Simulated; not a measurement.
**Two runs on TaInSe$_{2}$**

System: TaInSe$_{2}$ (4 atoms in the cell).
Method of run A: DFT PBE, scalar-relativistic, plane waves, PAW, no spin polarisation.

The structure derives from a Materials Project entry. Text and figures count atoms from 1; the logs count them from 0 in places.

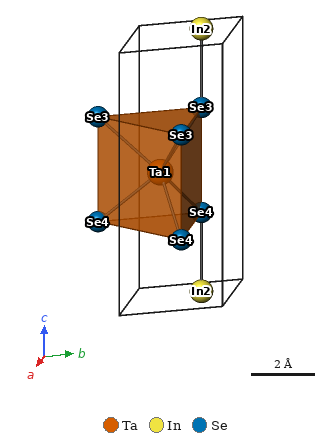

Fig. 1: The structure (polyhedral view of the cell of the calculation, seen slightly off an axis; polyhedra are completed across the faces of the cell; atoms are numbered from 1 in the order of the input).

### The input, run A
```yaml
crystal:
  lattice:
    - [3.5205346462, 0.0, 0.0]
    - [-1.760267323, 3.0488724384, 0.0]
    - [0.0, 0.0, 8.7227086969]
  atoms:
    - { symbol: Ta, position: [0.66666667, 0.33333333, 0.5] }
    - { symbol: In, position: [0.33333333, 0.66666667, 0.0] }
    - { symbol: Se, position: [0.33333333, 0.66666667, 0.6997698147] }
    - { symbol: Se, position: [0.33333333, 0.66666667, 0.3002301853] }
basis:
  ecutwfc: 420
kpoints:
  mp_grid: { grid: [15, 15, 6] }
hamiltonian:
  xc: pbe
scf:
  occupations: { method: gaussian, width: 0.1 }
output:
  forces: true
  stress: true
  eigenvalues: true
```

Hardware: 1 thread of an Arm (aarch64) CPU, shared host.

### Output, shortened to warnings, some set-up lines, iterations and results (run A)
```
Basis set: ecut = 420 eV, 1823 PW (Γ), exchange–correlation on 48×48×120 points (8 copies of the dense FFT grid, shifted against one another)
Symmetry: 12 space group operations
k-points: 108 of 1350 (time reversal used)
Initial density: superposition of atomic densities (neutral atoms: chi_scale 0, normalization atom), corrected by the library's trained network
[...]
SCF iter   1: F=—  HF=-26470.246858 eV  |F-HF|=—  |Δ(HF+E_count)|=         —  Δρ=3.31e-3  dr2=1.26e-2  ethr=1.77e-3  ⟨swp⟩=5.9  Hψ=15252  notcnv=0
SCF iter   2: F=—  HF=-26470.248557 eV  |F-HF|=—  |Δ(HF+E_count)|=   1.70e-3  Δρ=1.95e-3  dr2=5.50e-3  ethr=2.17e-5  ⟨swp⟩=1.2  Hψ=4730  notcnv=0
SCF iter   3: F=—  HF=-26470.249335 eV  |F-HF|=—  |Δ(HF+E_count)|=   7.78e-4  Δρ=2.76e-4  dr2=2.66e-4  ethr=9.48e-6  ⟨swp⟩=2.0  Hψ=4370  notcnv=0
SCF iter   4: F=—  HF=-26470.249320 eV  |F-HF|=—  |Δ(HF+E_count)|=   1.52e-5  Δρ=1.14e-4  dr2=2.98e-5  ethr=4.58e-7  ⟨swp⟩=2.0  Hψ=4347  notcnv=0
SCF iter   5: F=—  HF=-26470.249314 eV  |F-HF|=—  |Δ(HF+E_count)|=   5.78e-6  Δρ=4.66e-5  dr2=2.94e-6  ethr=5.14e-8  ⟨swp⟩=2.0  Hψ=6650  notcnv=0
SCF iter   6: F=—  HF=-26470.249314 eV  |F-HF|=—  |Δ(HF+E_count)|=   2.25e-7  Δρ=1.84e-5  dr2=4.79e-7  ethr=5.07e-9  ⟨swp⟩=2.0  Hψ=6678  notcnv=0
SCF iter   7: F=-26470.249314 eV  HF=-26470.249314 eV  |F-HF|=1.92e-8  |Δ(HF+E_count)|=   2.60e-7  Δρ=5.40e-6  dr2=3.83e-8  ethr=1.72e-10  ⟨swp⟩=7.9  Hψ=15366  notcnv=0
SCF 1 converged in 7 iterations: F = -26470.249314 eV  dr2 = 3.83e-8
SCF converged after 7 iterations
Free energy (F): -26470.249314 eV
Harris-Foulkes:  -26470.249314 eV  (|F-HF|=1.92e-8)
Internal energy: -26470.242142 eV  (E = F + TS)
E sigma→0 (E₀):  -26470.245728 eV
Entropy (-TS):   -0.007172 eV (-1.793 meV/atom)
Fermi energy:    11.225285 eV
--- Per-component energies (eV) ---
  E_band       = -914.937510
  E_kinetic    = 843.273560
  E_local      = -7043.820737  (includes V_loc(G=0)·N_el)
  E_nonlocal   = -810.833590
  E_hartree    = 3285.951410
  E_xc         = -642.201087
  E_vxc        = -499.704875  (∫ρ·V_xc dr)
  E_paw        = -16372.331884  (= ΣΔE_a)
  E_vpaw       = 24.241719  (= ΣTr[D̂ρ^β])
  E_aug_tail   = -0.001048  (compensation charges beyond the density's cutoff)
  E_ewald      = -5730.278766
  E_smearing   = -0.007172  (= −TS)
  E_closure    = -0.000000  (closes the sum)
  Σ components = -26470.249314   (vs F -26470.249314, Δ=0.00e0)
--- Forces (eV/Å), atoms counted from 1 ---
  atom   1  Ta    -0.00000000    -0.00000000     0.00000000
  atom   2  In    -0.00000000    -0.00000000     0.00000000
  atom   3  Se     0.00000000    -0.00000000    -2.31809711
  atom   4  Se     0.00000000    -0.00000000     2.31809711
  max |Σ_I F_I| component: 1.16e-16 eV/Å
--- Stress (GPa, compression-positive) ---
       -5.817618       0.000000       0.000000
       -0.000000      -5.817618       0.000000
        0.000000       0.000000       5.455330
  P = ⅓ Tr σ = -2.0600 GPa (-20.600 kbar)
```

For run B the input was changed thus:
```diff
-    - [3.5205346462, 0.0, 0.0]
-    - [-1.760267323, 3.0488724384, 0.0]
-    - [0.0, 0.0, 8.7227086969]
+    - [3.3770114034, 0.0028216029, -0.0034409792]
+    - [-1.6860621218, 2.8986118654, 0.0315202437]
+    - [-0.009347896, 0.0934789598, 9.2435734609]
-    - { symbol: Ta, position: [0.66666667, 0.33333333, 0.5] }
-    - { symbol: In, position: [0.33333333, 0.66666667, 0.0] }
-    - { symbol: Se, position: [0.33333333, 0.66666667, 0.6997698147] }
-    - { symbol: Se, position: [0.33333333, 0.66666667, 0.3002301853] }
+    - { symbol: Ta, position: [0.6622465406, 0.3436387842, 0.5007006924] }
+    - { symbol: In, position: [0.331857089, 0.6596397664, -0.0015907323] }
+    - { symbol: Se, position: [0.3357334031, 0.6682874887, 0.6782824089] }
+    - { symbol: Se, position: [0.3368296272, 0.6617673007, 0.3226087007] }
-  mp_grid: { grid: [15, 15, 6] }
+  mp_grid: { grid: [12, 12, 4] }
```

What does this change do to the results?

With the same functional and potentials, run B lies 107.9 meV per atom lower (other lines of the input change too). The pressure goes from −2.06 to 6.87 GPa. The largest force goes from 2.318 to 1.186 eV/Å. The volume per atom goes from 23.41 to 22.63 Å³. The SCF takes 6 iterations against 7. The irreducible k-points go from 108 to 292. The plane waves at Γ go from 1823 to 1799.

### Output, shortened to warnings, some set-up lines, iterations and results (run B)
```
Basis set: ecut = 420 eV, 1799 PW (Γ), exchange–correlation on 48×48×128 points (8 copies of the dense FFT grid, shifted against one another)
Symmetry: 1 space group operations
k-points: 292 of 576 (time reversal used)
Initial density: superposition of atomic densities (neutral atoms: chi_scale 0, normalization atom), corrected by the library's trained network
[...]
SCF iter   1: F=—  HF=-26470.678922 eV  |F-HF|=—  |Δ(HF+E_count)|=         —  Δρ=3.47e-3  dr2=4.90e-2  ethr=1.77e-3  ⟨swp⟩=5.7  Hψ=38573  notcnv=0  defer=10
SCF iter   2: F=—  HF=-26470.681912 eV  |F-HF|=—  |Δ(HF+E_count)|=   2.99e-3  Δρ=1.39e-3  dr2=7.30e-3  ethr=8.44e-5  ⟨swp⟩=2.0  Hψ=14440  notcnv=0  defer=102
SCF iter   3: F=—  HF=-26470.680921 eV  |F-HF|=—  |Δ(HF+E_count)|=   9.92e-4  Δρ=4.94e-4  dr2=1.18e-3  ethr=1.26e-5  ⟨swp⟩=2.0  Hψ=12814  notcnv=0  defer=102
SCF iter   4: F=—  HF=-26470.680810 eV  |F-HF|=—  |Δ(HF+E_count)|=   1.11e-4  Δρ=1.29e-4  dr2=9.58e-5  ethr=2.04e-6  ⟨swp⟩=2.0  Hψ=10642  notcnv=0  defer=102
SCF iter   5: F=—  HF=-26470.680825 eV  |F-HF|=—  |Δ(HF+E_count)|=   1.50e-5  Δρ=4.14e-5  dr2=2.02e-6  ethr=1.65e-7  ⟨swp⟩=1.8  Hψ=10601  notcnv=0  defer=102
SCF iter   6: F=-26470.680824 eV  HF=-26470.680824 eV  |F-HF|=6.45e-9  |Δ(HF+E_count)|=   4.59e-7  Δρ=6.68e-6  dr2=4.32e-8  ethr=1.72e-10  ⟨swp⟩=7.3  Hψ=49450  notcnv=0
SCF 1 converged in 6 iterations: F = -26470.680824 eV  dr2 = 4.32e-8
SCF converged after 6 iterations
Free energy (F): -26470.680824 eV
Harris-Foulkes:  -26470.680824 eV  (|F-HF|=6.45e-9)
Internal energy: -26470.672557 eV  (E = F + TS)
E sigma→0 (E₀):  -26470.676690 eV
Entropy (-TS):   -0.008267 eV (-2.067 meV/atom)
Fermi energy:    11.417310 eV
--- Per-component energies (eV) ---
  E_band       = -882.676350
  E_kinetic    = 850.625270
  E_local      = -7705.773879  (includes V_loc(G=0)·N_el)
  E_nonlocal   = -810.637207
  E_hartree    = 3630.522572
  E_xc         = -645.717669
  E_vxc        = -504.211011  (∫ρ·V_xc dr)
  E_paw        = -16371.379979  (= ΣΔE_a)
  E_vpaw       = 26.269680  (= ΣTr[D̂ρ^β])
  E_aug_tail   = -0.001009  (compensation charges beyond the density's cutoff)
  E_ewald      = -5418.310655
  E_smearing   = -0.008267  (= −TS)
  E_closure    = 0.000000  (closes the sum)
  Σ components = -26470.680824   (vs F -26470.680824, Δ=0.00e0)
--- Forces (eV/Å), atoms counted from 1 ---
  atom   1  Ta     0.84754983    -0.51001784    -0.01184729
  atom   2  In     0.00103603     0.00031146     0.04502118
  atom   3  Se    -0.30906663    -0.07103060     0.84866147
  atom   4  Se    -0.53954111     0.58074259    -0.88179491
  max |Σ_I F_I| component: 4.04e-5 eV/Å
--- Stress (GPa, compression-positive) ---
        6.884156      -0.915663       0.662900
       -0.915663       6.610364      -1.969057
        0.662900      -1.969057       7.107658
  P = ⅓ Tr σ = 6.8674 GPa (68.674 kbar)
```

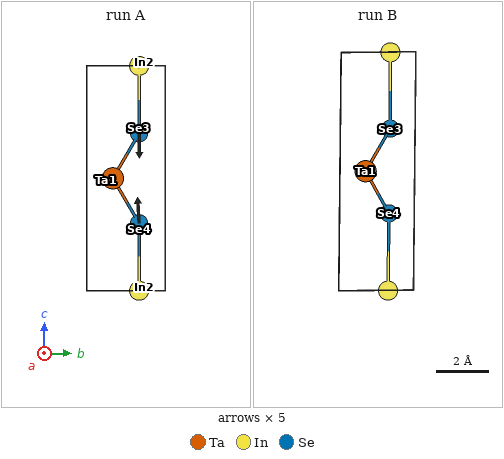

Fig. 2: The two input geometries at one scale (ball-and-stick view of the cell of the calculation, along the a axis). The black arrows on the first give the shifts of the atoms relative to the cell, with their mean removed, magnified 5 times. The atom that moves furthest relative to the cell is Se4 (0.21 Å). Largest moves by element: Se 0.21 Å, Ta 0.04 Å, In 0.03 Å. (The mean shift of all atoms is removed.) The volume changes by −3.3 %, with a 3.521 → 3.377 Å (−4.1 %), b 3.521 → 3.353 Å (−4.7 %), c 8.723 → 9.244 Å (+6.0 %), α 90.0° → 88.9°, β 90.0° → 90.1°, γ 120.0° → 120.1°. Among the contacts that change: In2–Se4 2.619 → 2.997 Å, In2–Se3 2.619 → 2.959 Å, Ta1–Se4 2.677 → 2.482 Å, Ta1–Se3 2.677 → 2.525 Å.

### The two runs side by side

```csv
quantity,run A,run B
outcome,converged,converged
free energy per atom (eV),−6617.5623,−6617.6702
"energy per atom, smearing taken to zero (eV)",−6617.5614,−6617.6692
gap on the mesh (eV),0.00,0.00
pressure (GPa),−2.06,6.87
volume per atom (Å³),23.41,22.63
largest force (eV/Å),2.318,1.186
SCF iterations,7,6
irreducible k-points,108,292
plane waves at Γ,1823,1799
wall time (shared host),28 s,68 s
```

For both runs: Spin–orbit coupling is left out, which matters for Ta. For run B: The cell is under a pressure of 6.9 GPa at this level, so it is not at its volume of zero pressure.
